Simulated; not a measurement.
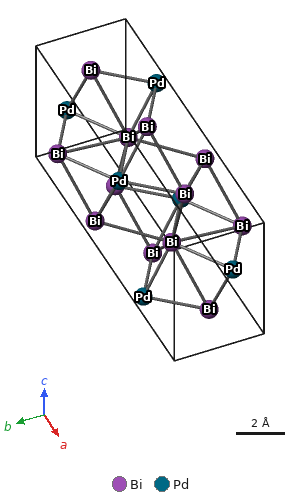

Lattice vibrations of a crystal of Bi2Pd, space group C2/m (No. 12), at the zone centre. Style: ball-and-stick. Shown: the conventional cell (2 times the calculation's cell), from a free direction. Lengths and directions refer to the drawn axes.

All numbers below come from DFT PBEsol, scalar-relativistic, plane waves, PAW.

The input:
```yaml
crystal:
  lattice:
    - [6.3482289937, -2.1256485847, -0.0152351981]
    - [6.3482289937, 2.1256485847, -0.0152351981]
    - [-1.2428623148, 0.0, 5.5241695698]
  atoms:
    - { symbol: Bi, position: [0.1569812739, 0.1569812739, 0.3166581515] }
    - { symbol: Bi, position: [0.8430187261, 0.8430187261, 0.6833418485] }
    - { symbol: Bi, position: [0.5730288985, 0.5730288985, 0.7926156833] }
    - { symbol: Bi, position: [0.4269711015, 0.4269711015, 0.2073843167] }
    - { symbol: Pd, position: [0.2240327463, 0.2240327463, 0.8320745789] }
    - { symbol: Pd, position: [0.7759672537, 0.7759672537, 0.1679254211] }
basis:
  ecutwfc: 420
kpoints:
  mp_grid: { grid: [10, 10, 6] }
hamiltonian:
  xc: pbesol
scf:
  occupations: { method: fermi_dirac, width: 0.15 }
output:
  eigenvalues: true
phonons:
  method: dfpt
  eigenvectors: true
```

Launched with:
```bash
dft run input.yaml --threads 2 --pin off --max-ram 7168MiB --backend cpu --events-out ev --progress --plain --runs-dir out
```

The frequencies depend somewhat on the k-mesh and the smearing.

> List the optical modes.

The calculation's cell holds 6 atoms, so there are 15 optical modes, in 14 levels when close ones are counted together. No level is unstable.

```tsv
level	symmetry	frequency (cm⁻¹)	activity
1	A_g	50	Raman-active
2	B_u	57	infrared-active
3	B_g	58	Raman-active
4	B_g	68	Raman-active
5	A_g	68	Raman-active
6	two close modes	74	not assigned
7	A_g	88	Raman-active
8	A_g	95	Raman-active
9	B_u	113	infrared-active
10	A_g	114	Raman-active
11	A_u	131	infrared-active
12	B_u	132	infrared-active
13	A_g	144	Raman-active
14	B_g	169	Raman-active
```

In this calculation the crystal has no gap, so free carriers would screen its infrared response.

The modes drawn as arrows, 6 of the levels:

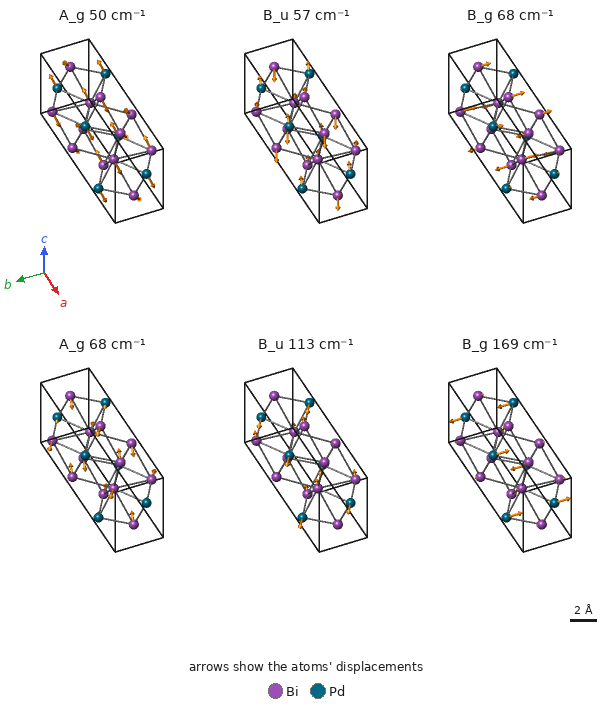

Cost: the PBEsol phonon run behind this needed 20 min of wall time on 2 threads of Arm Neoverse V1, with a peak memory of 4.4 GiB. The host was shared with other jobs. The program was a development build.
